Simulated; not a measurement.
CrTe

Input

```
crystal:
  lattice:
    - [3.84005636, 0.0, 0.0]
    - [-1.92002818, 3.32559013, 0.0]
    - [0.0, 0.0, 5.8766034]
  atoms:
    - { symbol: Cr, position: [0.0, 0.0, 0.0], spin: 3.46 }
    - { symbol: Cr, position: [0.0, 0.0, 0.5], spin: 3.46 }
    - { symbol: Te, position: [0.3333, 0.6667, 0.25] }
    - { symbol: Te, position: [0.6666, 0.3333, 0.75] }
kpoints:
  mp_grid: { grid: [3, 3, 2], shift: [0, 0, 0] }
magnetization:
  spin_polarized: true
scf:
  occupations: { method: methfessel_paxton, width: 0.0417 }
hamiltonian:
  pseudopotentials: { kind: paw }
  xc: pbe0
basis:
  ecutwfc: 420
  fft_grid_basis: typed
output:
  forces: true
  stress: true
  eigenvalues: true
  bader: true
  populations: true
  elf: true
  write_potential: true
  volumetric_format: npy
  dos:
    e_range: [-12, 8]
    de: 0.05
    projected: { site_lists: { Cr: [Cr], Te: [Te] } }
    method: { smearing: { sigma: 0.1, scheme: gaussian } }
  write_density: true
```

Launched as:

```sh
dft run input.yaml --threads 2 --pin off --max-ram 5120MiB --backend cpu --events-out ev --progress --plain --runs-dir out
```

Below, planes, directions and counts refer to the conventional cell (a = 3.84 Å, b = 3.84 Å, c = 5.88 Å, α = 90.00°, β = 90.00°, γ = 120.00°).

Space group P6₃/mmc (the run itself found Ama2); computed pressure about 11 GPa in this cell; not the lowest SCF solution found, which lies 7 meV/atom lower; spin-polarised.

Level of theory: DFT, PAW plane waves, PBE0.

> Predict the valence pseudo-density, electron localisation function and spin density between the atoms.

Cr–Te (2.66 Å): ρ at the midpoint is about 0.39 e/Å³, with its minimum of 0.35 e/Å³ about 1.2 Å from Cr; the ELF is about 0.60 at the midpoint.
The largest spin moments sit on Cr: +3.0 μB (×2) in one cell of 4 atoms, with smaller moments on Te (up to −0.18 μB): parallel moments (a ferromagnetic arrangement) in this solution. The cell of the calculation (4 atoms) carries 5.7 μB of net spin moment.
Bader's partition of the density gives Cr +0.80 and Te −0.80 e.

> How much charge does the calculation move between the atoms?

Electrons move from Cr towards Te. Bader charges: Cr +0.80 and Te −0.80 e.

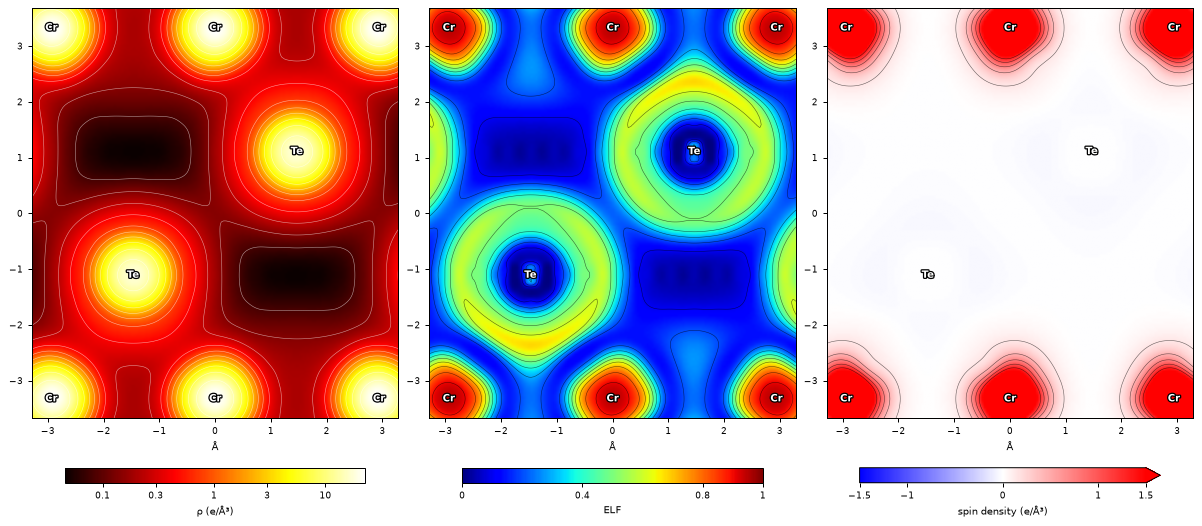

Computed valence pseudo-density, electron localisation function and spin density on the (110) plane of the conventional cell, in this order. 

Core electrons are frozen (PAW), and the valence fields are smoothed inside the atomic spheres.

Timing: the run behind this (4 atoms in its input) needed 74 s of wall time on 2 threads of Arm Neoverse V1, with a peak memory of 0.7 GiB. The host was shared with other jobs. The program was a development build.
